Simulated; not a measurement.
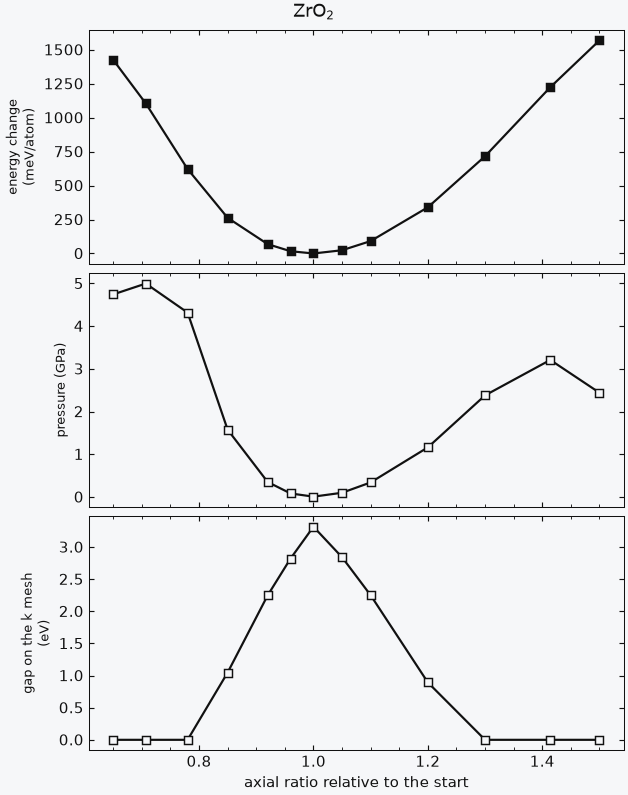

Calculation: deformation of a crystal at fixed volume, lengths along the axis scaled against those across it, fractional coordinates fixed, by plane-wave density functional theory with PAW datasets, free energies less that of the undisturbed cell, pressure positive in compression; scalar-relativistic. Level: PBE, no spin polarisation.

wave cutoff 420 eV; k mesh 8×8×8; occupations Gaussian; smearing width 0.05 eV; k shift (0, 0, 0) (mesh steps); start relaxed; path tetragonal; axis direction (0, 0, 1) (Cartesian unit vector).

The given structure:
```xyz
3
Lattice="0.0000 2.5579 2.5579 2.5579 0.0000 2.5579 2.5579 2.5579 0.0000" Properties=species:S:1:pos:R:3 pbc="T T T"
Zr    0.0000    0.0000    0.0000
O     1.2789    1.2789    1.2789
O     3.8368    3.8368    3.8368
```

Energy change, pressure and gap on the k mesh against relative axial ratio for ZrO₂, space group Fm-3m (No. 225).

The energy change is 1425 meV/atom at relative axial ratio 0.650 and 1569 meV/atom at 1.500; the lowest computed point is at relative axial ratio 1.000 (0 meV/atom). The pressure goes from 4.744 GPa at relative axial ratio 0.650 to 2.441 GPa at 1.500, not monotonically, with a high of 4.998 GPa at 0.707 and a low of 0.008 GPa at 1.000. The gap on the k mesh is closed at 6 of the 13 points and is largest, 3.317 eV, at 1.000.

Limits of the calculation: gap closes along the scan on a mesh chosen for the insulator.

Run times: 13 of the runs behind this (PBE single point; inputs of 3 atoms) needed 0.99 to 1.5 s of wall time each (median 1.3 s), on one thread of AMD EPYC 7R43 (Zen 3). Launch command: `dft run input.yaml --threads 1 --pin off --max-ram 2560MiB --backend cpu --events-out ev --progress --plain --runs-dir out`. The hosts were shared, so the times are rough. The program was a development build.
